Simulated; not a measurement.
System: Y4C5.

```cif
data_structure
_symmetry_space_group_name_H-M 'P 1'
_symmetry_Int_Tables_number 1
_cell_length_a 6.5972
_cell_length_b 11.9763
_cell_length_c 3.6722
_cell_angle_alpha 90.000
_cell_angle_beta 90.000
_cell_angle_gamma 90.000
_cell_volume 290.15
loop_
_atom_site_label
_atom_site_type_symbol
_atom_site_fract_x
_atom_site_fract_y
_atom_site_fract_z
_atom_site_occupancy
Y1 Y 0.25634 0.54272 0.00000 1
Y2 Y 0.74366 0.45728 0.00000 1
Y3 Y 0.75634 0.95728 0.00000 1
Y4 Y 0.24366 0.04272 0.00000 1
Y5 Y 0.10656 0.80438 0.50000 1
Y6 Y 0.89344 0.19562 0.50000 1
Y7 Y 0.60656 0.69562 0.50000 1
Y8 Y 0.39344 0.30438 0.50000 1
C1 C 0.50000 0.50000 0.50000 1
C2 C 0.00000 0.00000 0.50000 1
C3 C 0.36085 0.73582 0.00000 1
C4 C 0.63915 0.26418 0.00000 1
C5 C 0.86085 0.76418 0.00000 1
C6 C 0.13915 0.23582 0.00000 1
C7 C 0.40113 0.84463 0.00000 1
C8 C 0.59887 0.15537 0.00000 1
C9 C 0.09887 0.34463 0.00000 1
C10 C 0.90113 0.65537 0.00000 1
```

Space group Pbam; a cell that goes back to a database of computed crystals (as listed there, or changed since), not necessarily the ambient phase; started from the database_55 prototype, which need not be the ambient phase.

Theory: DFT PBE, scalar-relativistic, plane waves, PAW.

Q: What will maps of the valence pseudo-density and electron localisation function show?

A: C–C (1.33 Å): ρ at the midpoint is about 2.3 e/Å³; the ELF peaks at about 0.90 between the atoms.

Q: Does the calculation give a band gap?

A: It is gapless in this calculation (a metal or semimetal).

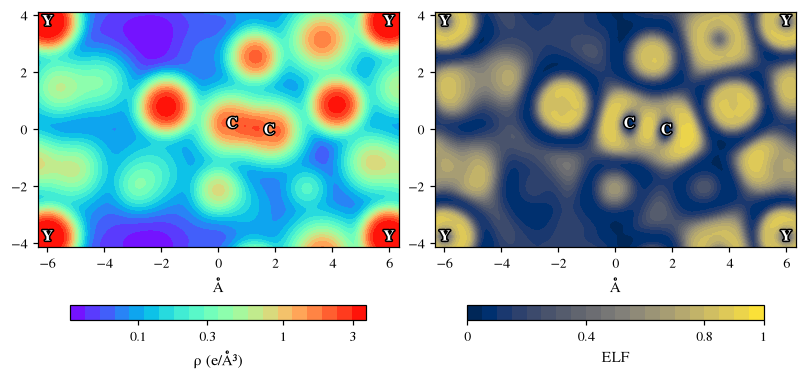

Computed valence pseudo-density and electron localisation function on the (101) plane of the conventional cell, in this order. Atoms just off the plane (Y, 0.4 Å away and C, 0.3 Å away) can leave unmarked features too.

In a PAW calculation such maps are meaningful between the atoms, not at the nuclei.

Run time: the PBE cell relaxation behind this (18 atoms in its input) needed 13 min of wall time on one thread of Arm Neoverse V1, with a peak memory of 1.3 GiB. Command: `dft run input.yaml --threads 1 --pin off --max-ram 2560MiB --backend cpu --events-out ev --progress --plain --runs-dir out`. The host was shared, so the time is rough. The program was a development build.
